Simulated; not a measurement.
## Nb₂CS₂: single-point calculation

System: Nb₂CS₂ (R-3m, 5 atoms in the cell).
Method: DFT PBE, scalar-relativistic, plane waves, PAW, spin-polarised.

The structure derives from an entry of the Crystallography Open Database. It belongs to a series of runs on one base structure; here: the base's level on the hybrids' mesh. Figures and captions count atoms from 1; the log counts them from 0 in places.

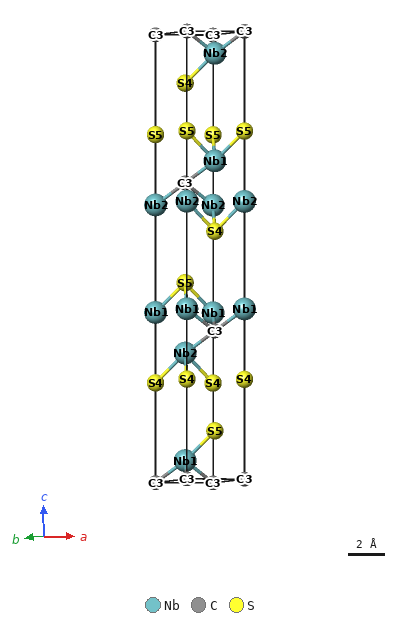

The structure as given in the input (ball-and-stick view of the cell 3 times as large as that of the calculation, set on its symmetry axes, seen at an oblique angle; atoms are numbered from 1 in the order of the input). An atom can appear more than once, as a periodic image.

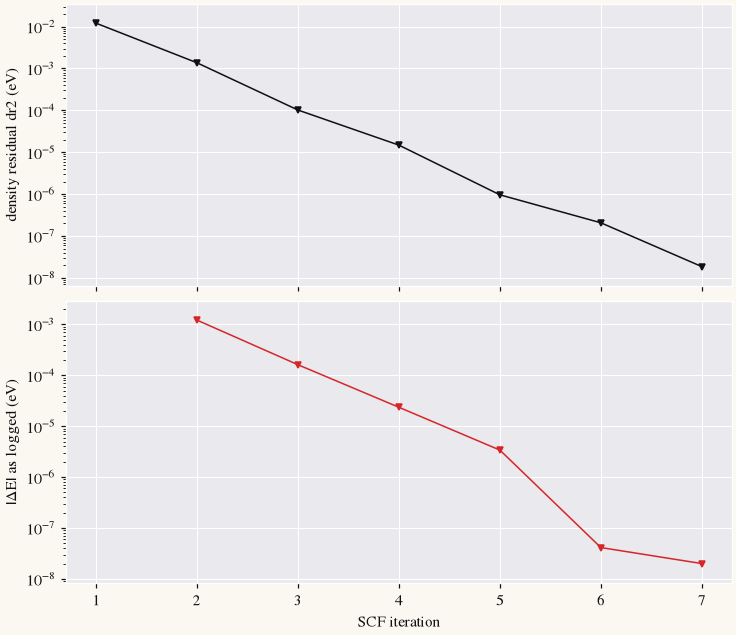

Convergence of the self-consistent field: density residual dr2 and size of the energy change against the SCF iteration. The residual falls at every step.

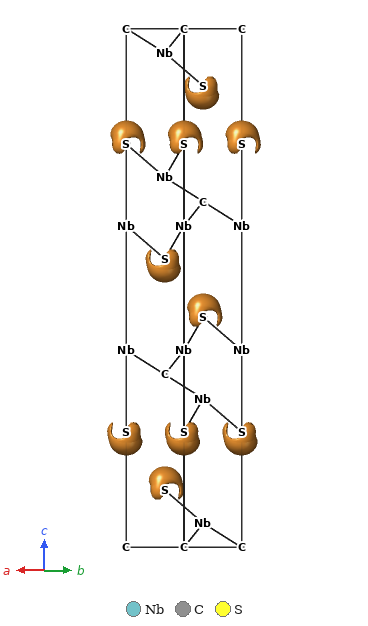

Isosurface of the electron localisation function at 0.85 (orange), seen along [110]. Core shells and regions of very low density are left out. Sticks mark near contacts. The outline is the cell set on symmetry axes. Profiles from the grid: Nb–C (2.23 Å): the ELF is about 0.25 at the midpoint (no shared pair; the contact is polar). Nb–S (2.49 Å): the ELF is about 0.40 at the midpoint; no shared pair; the contact is polar. In a PAW calculation such maps are meaningful between the atoms, not at the nuclei.

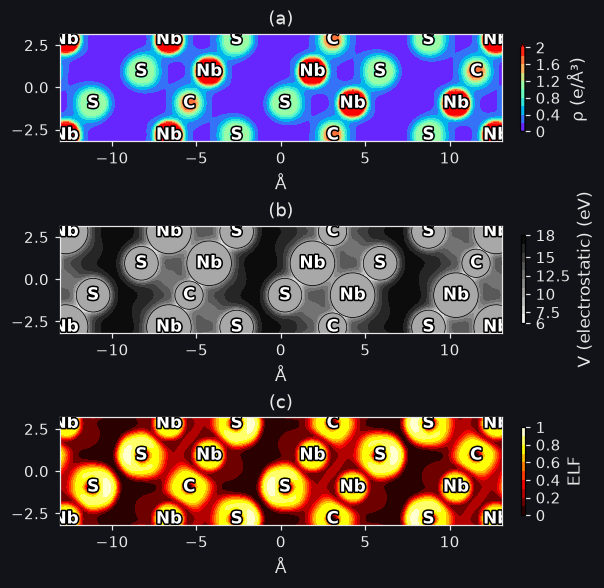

(a) valence pseudo-density; (b) electrostatic potential energy of an electron; (c) electron localisation function on the (110) plane of the conventional cell. Grey discs, where drawn, cover atomic cores. Nb–C (2.23 Å): the density is about 0.56 e/Å³ at the midpoint; the ELF is about 0.25 at the midpoint (no shared pair; the contact is polar). Nb–S (2.49 Å): ρ at the midpoint is about 0.5 e/Å³; the ELF is about 0.40 at the midpoint; no shared pair; the contact is polar. Away from the nuclei the density in this plane falls to 0.02 e/Å³ at its lowest. The strong features right at Nb lie inside the PAW spheres (semicore, d or f shells) and say nothing about bonding. Outside the cores the potential energy rises away from the atoms and is highest about 2.3 Å from the nearest atoms; outside the discs it spans about 11 eV, and its zero is arbitrary.

The input that produced these results follows, with the program's output.

Input:
```yaml
crystal:
  lattice:
    - [1.6356799759, 0.9443602744, 8.5020251635]
    - [-1.6356799759, 0.9443602744, 8.5020251635]
    - [0.0, -1.8887205487, 8.5020251635]
  atoms:
    - { symbol: Nb, position: [0.3799867799, 0.3799867799, 0.3799867799], spin: 0.05 }
    - { symbol: Nb, position: [0.6200132199, 0.6200132199, 0.6200132199], spin: -0.05 }
    - { symbol: C, position: [5.0e-10, 5.0e-10, 5.0e-10] }
    - { symbol: S, position: [0.2227989456, 0.2227989456, 0.2227989456] }
    - { symbol: S, position: [0.777201054, 0.777201054, 0.777201054] }
basis:
  ecutwfc: 420
  ecutrho_ratio: 4
kpoints:
  mp_grid: { grid: [6, 6, 6] }
hamiltonian:
  xc: pbe
scf:
  occupations: { method: gaussian, width: 0.05 }
  lower_state_search: "off"
output:
  forces: true
  stress: true
  eigenvalues: true
  populations: true
  write_density: true
  write_potential: true
  elf: true
  volumetric_format: npy
magnetization:
  spin_polarized: true
checkpoint:
  read: start.run
  write: ck
  compress: false
  write_wavefunctions: false
  write_every: 100000
```

Launched with:
```bash
dft run input.yaml --threads 4 --pin off --max-ram 8192MiB --backend cpu --events-out ev --progress --plain --runs-dir out
```

The program's output:
```
Warning: checkpoint.read: basis.fft_grid_basis: the saved state records [[1, 0, -1], [0, 1, -1], [0, 0, 1]]; without it this run's FFT boxes would lie on [[1, -1, 0], [0, 1, 0], [0, -1, 1]]; this run lays them on the saved basis, on which the saved density and orbitals are stored
Engine: dft, aarch64-unknown-linux-gnu
Pseudopotentials: kind: paw
Pseudopotential: Nb, paw, valence charge 13, recommended cutoff 420 eV (normal), Nb.paw
Pseudopotential: C, paw, valence charge 4, recommended cutoff 420 eV (normal), C.paw
Pseudopotential: S, paw, valence charge 6, recommended cutoff 420 eV (normal), S.paw
Functional definition: PBE
  parameter kappa = 0.804
  parameter beta = 0.06672455060314922
  exchange = pbe_x(kappa = kappa, mu = beta*pi^2/3)
  correlation = pbe_c(beta = beta)
Crystal: 5 atoms, lattice volume = 78.797 Å³
Basis set: ecut = 420 eV, 1565 PW (Γ), FFT grids on a1−a3, a2−a3, a3, exchange–correlation on 48×48×120 points (8 copies of the dense FFT grid, shifted against one another)
Bands: 27, of which v1, the nominal top of the filled ones, is band 21 counted from 1 (20 counted from 0)
Symmetry: 6 space group operations
Space group: R3m (ITA 160), of the structure as read, at distance tolerance 4.3e-5 Å
Magnetic group: BNS 166.99 (UNI 1329), of the structure as read, at distance tolerance 4.3e-5 Å
k-points: 32 of 216 (time reversal used)
Non-local potential: Nb, projectors of the file, l = 0: 3, l = 1: 2, l = 2: 2, l = 3: 1
Non-local potential: C, projectors of the file, l = 0: 2, l = 1: 2, l = 2: 1
Non-local potential: S, projectors of the file, l = 0: 2, l = 1: 2, l = 2: 2
PAW form: soft (Blöchl's): semilocal exchange-correlation on the pseudo side does not see the compensation charge
PAW one-centre angular grid: Nb, 590 points (default); XC on 64 Gauss nodes
PAW one-centre angular grid: C, 110 points (default); XC on 64 Gauss nodes
PAW one-centre angular grid: S, 110 points (default); XC on 64 Gauss nodes
Initial density: read from a saved state, or passed on in memory by an earlier SCF of this step, an earlier step, the calling program or the single point that the run made first
Starting moments: Σ|m| = 0.1 μB on 2 of 5 sites; this step starts from the density that it was given
Initial wavefunctions: pseudopotential atomic-orbital guess
Functional: x = pbe(κ = 0.804, μ = 0.2195149727645171), c = pbe(β = 0.06672455060314922)
iter 1 solved again at ethr=2.65e-5 eV; its pass at ethr=3.10e-3 eV (dr2=1.11e-2 eV) is discarded
SCF iter   1: F=—  HF=-11164.143402 eV  |F-HF|=—  |Δ(HF+E_count)|=         —  Δρ=1.00e-3 (↑1.00e-3 ↓1.00e-3)  dr2=1.21e-2  dr2_m=3.72e-15  M=0.000 μB ∫|m|=0.000 μB  β_m=0.30  ethr=2.65e-5  ⟨swp⟩=2.0  Hψ=10844  notcnv=0
preconditioner: auto → Resta (q_TF=auto, 2.457 Å⁻¹)  ε∞=8.8  [insulator: Δε(μ)=0.077 eV  Ē_g=7.653 eV  σ=0.050 eV  W_gap=0.72  n_scr=24 (ndim 8)  ℏωp=21.3 eV  f_vac=0.010  D(μ)=1.01/eV (n_scr^D=4)  ε∞_Penn≈8.8]
spin=Collinear: Resta preconditioning applied to the charge; magnetization (m = ρ↑ − ρ↓) channel mixes plain (no charge-response kernel on spin).
SCF iter   2: F=—  HF=-11164.142179 eV  |F-HF|=—  |Δ(HF+E_count)|=   1.22e-3  Δρ=4.15e-4 (↑4.15e-4 ↓4.15e-4)  dr2=1.37e-3  dr2_m=5.74e-15  M=0.000 μB ∫|m|=0.000 μB  β_m=0.37  ethr=2.65e-5  ⟨swp⟩=1.1  Hψ=1736  notcnv=0
SCF iter   3: F=—  HF=-11164.142017 eV  |F-HF|=—  |Δ(HF+E_count)|=   1.62e-4  Δρ=2.05e-4 (↑2.05e-4 ↓2.05e-4)  dr2=1.02e-4  dr2_m=4.48e-15  M=0.000 μB ∫|m|=0.000 μB  β_m=0.64  ethr=3.27e-6  ⟨swp⟩=1.4  Hψ=1788  notcnv=0
SCF iter   4: F=—  HF=-11164.141994 eV  |F-HF|=—  |Δ(HF+E_count)|=   2.36e-5  Δρ=5.29e-5 (↑5.29e-5 ↓5.29e-5)  dr2=1.48e-5  dr2_m=1.32e-14  M=0.000 μB ∫|m|=0.000 μB  β_m=0.56  ethr=2.44e-7  ⟨swp⟩=2.0  Hψ=2460  notcnv=0
SCF iter   5: F=—  HF=-11164.141990 eV  |F-HF|=—  |Δ(HF+E_count)|=   3.40e-6  Δρ=1.79e-5 (↑1.79e-5 ↓1.79e-5)  dr2=9.64e-7  dr2_m=6.20e-15  M=0.000 μB ∫|m|=0.000 μB  β_m=0.78  ethr=3.53e-8  ⟨swp⟩=2.0  Hψ=2380  notcnv=0
SCF iter   6: F=—  HF=-11164.141990 eV  |F-HF|=—  |Δ(HF+E_count)|=   4.13e-8  Δρ=6.31e-6 (↑6.31e-6 ↓6.31e-6)  dr2=2.07e-7  dr2_m=2.58e-15  M=-0.000 μB ∫|m|=0.000 μB  β_m=0.89  ethr=2.38e-10  ⟨swp⟩=10.9  Hψ=12931  notcnv=0
SCF iter   7: F=-11164.141990 eV  HF=-11164.141990 eV  |F-HF|=1.26e-8  |Δ(HF+E_count)|=   2.00e-8  Δρ=1.59e-6 (↑1.59e-6 ↓1.59e-6)  dr2=1.86e-8  dr2_m=7.26e-17  M=0.000 μB ∫|m|=0.000 μB  ethr=2.38e-10  ⟨swp⟩=8.0  Hψ=9969  notcnv=0
WARN: the starting moments were not kept: the SCF closed with an absolute magnetisation of 1.0e-8 μB, where they sum to 0.1 μB in size (2 sites). That is at most 0.1 of that sum. Measured as dr2_m measures the in/out step, that magnetisation stands 7.8e-18 eV from none, at or under the dr2_threshold of 1.0e-7 eV: it is no larger than a step whose dr2_m would equal this threshold. The system may hold no moment; this SCF shows only that its start led to no more than that. This SCF took its magnetisation from a saved state (the deck's checkpoint.read, a session's seed or a resume), or from the single point or search that the run made first, and not from the starting moments. Where the run's atoms have moved since that state, how it is taken is a key of its own (checkpoint.density_extrapolation: follow_atoms, where typed, takes the whole of its magnetisation to them with its atoms, but for some exceptions; the density_extrapolation keyword of a session's seed is the same key). To be rid of a resumed run's state, run its deck in a fresh run directory. To be rid of the state of a single point that the run made first, give starting moments in the input or, where a deck that gives them still makes one, type scf.lower_state_search: off. To try another start, run it without that state.
SCF 1 converged in 7 iterations: F = -11164.141990 eV  dr2 = 1.86e-8
  greatest PAW one-centre occupation: 0.998 electrons in one spin orbital (limit 2), on the Nb atom at site 0 (counted from 0), in its partial waves of l = 0
SCF converged after 7 iterations
Magnetization: 0.0000 μB (21.0000 up, 21.0000 down)
Absolute magnetization: 0.0000 μB (∫|ρ↑−ρ↓|, with the PAW one-centre terms)
Spin contamination: 0.0000 ħ² per cell (⟨S²⟩ above its minimum at these occupations)
Per-site moments (μB) at R_I (Å): [(4.1139097945912344e-10, 0.9208306110499211), (1.755846614988413e-9, 0.9208306177800037), (-8.832275765479045e-10, 0.9208306110499211), (-1.1295809213977827e-9, 1.0289418377503052), (1.5922455899169843e-9, 1.0289418363758014)]
Free energy (F): -11164.141990 eV
Harris-Foulkes:  -11164.141990 eV  (|F-HF|=1.26e-8)
Internal energy: -11164.140066 eV  (E = F + TS)
E sigma→0 (E₀):  -11164.141028 eV
Entropy (-TS):   -0.001925 eV (-0.385 meV/atom)
Fermi energy:    12.365154 eV
--- Per-component energies (eV) ---
  E_band       = -217.084580
  E_kinetic    = 1092.263394
  E_local      = -3236.393284  (includes V_loc(G=0)·N_el)
  E_nonlocal   = 318.951374
  E_hartree    = 1250.231771
  E_xc         = -595.676326
  E_vxc        = -663.497690  (∫ρ·V_xc dr)
  E_paw        = -7444.590370  (= ΣΔE_a)
  E_vpaw       = -228.876901  (= ΣTr[D̂ρ^β])
  E_aug_tail   = 0.000025  (compensation charges beyond the density's cutoff)
  E_ewald      = -2548.926650
  E_smearing   = -0.001925  (= −TS)
  E_closure    = -0.000000  (closes the sum)
  Σ components = -11164.141990   (vs F -11164.141990, Δ=0.00e0)
--- Forces (eV/Å), atoms counted from 1 ---
  atom   1  Nb     0.00000000    -0.00000000    -0.03553468
  atom   2  Nb     0.00000000     0.00000000     0.03558834
  atom   3  C      0.00000000     0.00000000     0.00003263
  atom   4  S      0.00000000    -0.00000000    -0.00488161
  atom   5  S      0.00000000     0.00000000     0.00488386
  max |Σ_I F_I| component: 8.85e-5 eV/Å
--- Stress (GPa, compression-positive) ---
        2.100430       0.000000       0.000000
        0.000000       2.100430       0.000000
        0.000000       0.000000       2.631538
  P = ⅓ Tr σ = 2.2775 GPa (22.775 kbar)
--- Band table (eV; the first three rows and the last of 64) ---
  k-point 0 ↑: bands = ["-43.0149", "-42.9306", "-19.3847", "-18.9126", "-18.9126", "-18.8607", "-18.8339", "-18.8339", "-1.5354", "-0.7643", "1.2292", "6.3074", "7.9237", "7.9237", "8.1121", "10.4257", "10.4257", "11.7182", "11.7649", "11.7649", "12.1681", "12.4907", "12.4907", "13.9667", "13.9667", "14.7360", "15.2043"]
  k-point 1 ↑: bands = ["-42.9984", "-42.9240", "-19.3512", "-19.0663", "-18.9540", "-18.9330", "-18.8455", "-18.8334", "-1.1486", "-0.5369", "1.2732", "6.7354", "7.1742", "8.1299", "9.0850", "9.1624", "10.1407", "10.4293", "11.0257", "11.2092", "11.6979", "12.9129", "13.0696", "14.1076", "14.6513", "15.2161", "15.4180"]
  k-point 2 ↑: bands = ["-42.9624", "-42.9136", "-19.3604", "-19.2891", "-19.0505", "-19.0276", "-18.8769", "-18.8532", "-0.3551", "-0.0846", "1.4512", "6.6564", "7.6748", "7.8266", "8.2234", "8.5641", "9.2009", "10.0684", "10.1578", "11.0123", "11.0505", "13.7318", "13.8579", "14.4468", "15.1974", "15.4348", "15.8271"]
  k-point 31 ↓: bands = ["-43.0149", "-42.9306", "-19.3846", "-18.9126", "-18.9126", "-18.8608", "-18.8339", "-18.8339", "-1.2239", "-1.1935", "1.4296", "5.8349", "7.9201", "7.9201", "9.6854", "9.7895", "10.4692", "10.4692", "11.7597", "11.7597", "12.3725", "12.3725", "12.8062", "13.9714", "13.9714", "14.6703", "15.4095"]
--- Löwdin populations: 5 sites ---
  site symbol       q [e]    m [muB]
     0     Nb     12.4583     0.0000
     1     Nb     12.4583     0.0000
     2      C      4.6492    -0.0000
     3      S      6.1135    -0.0000
     4      S      6.1135     0.0000
  spilling = 0.004932 (of n_electrons = 42.000000)
```

File populations.tsv:
```
# site	symbol	l	j	q_up	q_dn
# orbitals = lowdin
# n_electrons = 42.000000
# spilling = 0.004932
0	Nb	0_4S	-	0.961016	0.961016
0	Nb	0_5S	-	0.252971	0.252971
0	Nb	1_4P	-	2.993735	2.993735
0	Nb	2_4D	-	2.021434	2.021434
1	Nb	0_4S	-	0.961016	0.961016
1	Nb	0_5S	-	0.252971	0.252971
1	Nb	1_4P	-	2.993735	2.993735
1	Nb	2_4D	-	2.021418	2.021418
2	C	0_2S	-	0.645976	0.645976
2	C	1_2P	-	1.678622	1.678622
3	S	0_3S	-	0.878470	0.878470
3	S	1_3P	-	2.178304	2.178304
4	S	0_3S	-	0.878470	0.878470
4	S	1_3P	-	2.178301	2.178301
```

Summary:

```json
{"quantity": "outcome", "value": "converged"}
{"quantity": "space group (tolerance 0.01 Å)", "value": "R-3m (166)"}
{"quantity": "electrons treated", "value": "42"}
{"quantity": "free energy", "value": "−11164.1420 eV"}
{"quantity": "Fermi energy", "value": "12.365 eV"}
{"quantity": "gap on the k-point mesh", "value": "none (metallic)"}
{"quantity": "net moment of the cell", "value": "0.00 μB"}
{"quantity": "integrated absolute moment", "value": "0.00 μB"}
{"quantity": "pressure", "value": "2.28 GPa"}
{"quantity": "largest force (length of the vector)", "value": "0.036 eV/Å"}
{"quantity": "hardware", "value": "4 threads of Arm Neoverse V1, 24 GiB of memory available, shared host"}
{"quantity": "wall time", "value": "5.5 s (CPU time 20 s)"}
{"quantity": "peak memory", "value": "0.43 GiB"}
```

Remarks:

The program warns: some starting moments were not kept.
